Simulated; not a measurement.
The calculation's input:

```
crystal:
  lattice:
    - [4.1151918688, 0.0, 0.0]
    - [0.0, 4.1151918688, 0.0]
    - [0.0, 0.0, 4.1151918688]
  atoms:
    - { symbol: K, position: [0.0, 0.0, 0.0] }
    - { symbol: Mn, position: [0.5, 0.5, 0.5], spin: 4.65 }
    - { symbol: F, position: [0.0, 0.5, 0.5] }
    - { symbol: F, position: [0.5, 0.0, 0.5] }
    - { symbol: F, position: [0.5, 0.5, 0.0] }
basis:
  ecutwfc: 500
kpoints:
  mp_grid: { grid: [6, 6, 6] }
hamiltonian:
  xc: r2scan
  hubbard: { sites: [{ species: Mn, l: d, u_eff: 3.9 }] }
scf:
  occupations: { method: gaussian, width: 0.02 }
output:
  forces: true
  stress: true
  eigenvalues: true
  populations: true
  write_density: true
  write_potential: true
  elf: true
  volumetric_format: npy
magnetization:
  spin_polarized: true
relax:
  adjacent_minimum: "off"
  f_tol: 0.01
  max_steps: 60
  cell: { stress_tol: 0.1 }
```

Command:

```sh
dft run input.yaml --threads 1 --pin off --max-ram 2560MiB --backend cpu --events-out ev --progress --plain --runs-dir out
```

Below, planes, directions and counts refer to the conventional cell (a = 4.21 Å, b = 4.21 Å, c = 4.21 Å, α = 90.00°, β = 90.00°, γ = 90.00°).

The fields are those of the run's last geometry, not of the input's.

Space group Pm-3m; Hubbard U of 3.9 eV on Mn d only; spin-polarised.

These are results of an electronic-structure code, DFT r2SCAN+U, scalar-relativistic, plane waves, PAW, not measurements.

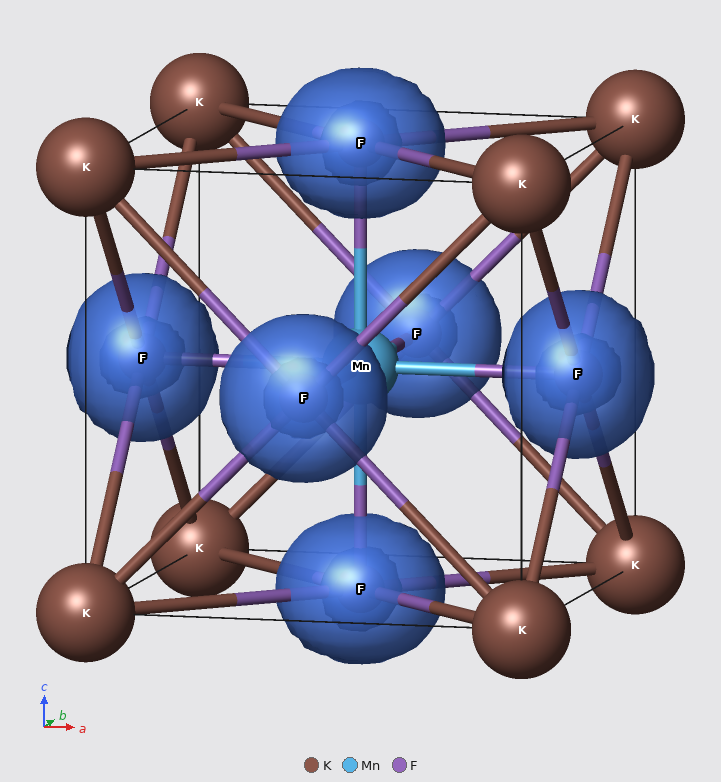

KMnF$_{3}$. Isosurface of the electron localisation function at 0.75 (blue), seen slightly off an axis. Core shells and regions of very low density are left out. Sticks mark near contacts.

Core electrons are frozen (PAW), and the valence fields are smoothed inside the atomic spheres.

Q: Describe the localisation domains.

A: At this value the surface marks out three regions wrapped around F (the valence shell of each), counted in one cell of 5 atoms. Regions shared between cells count once.

Values along the shortest contacts:
Mn–F (2.10 Å): the ELF peaks at about 0.80 in the valence shell of F, 0.6 Å from its nucleus, and drops to about 0.05 between the two atoms (no shared electron pair shows on this line). K–F (2.98 Å): the ELF is about 0 at the midpoint; a closed-shell, largely ionic contact.

Q: Metal or insulator at this level of theory?

A: It is gapped, with a Kohn–Sham gap of 3.4 eV on the k-point mesh (the band edges may lie off the mesh, which would make the gap smaller).

Time and hardware: the r2SCAN+U cell relaxation behind this (5 atoms in its input) took 84 s of wall time on one thread of Arm Neoverse V1, with a peak memory of 0.61 GiB. The host was shared, so the time is rough. The program was a development build.
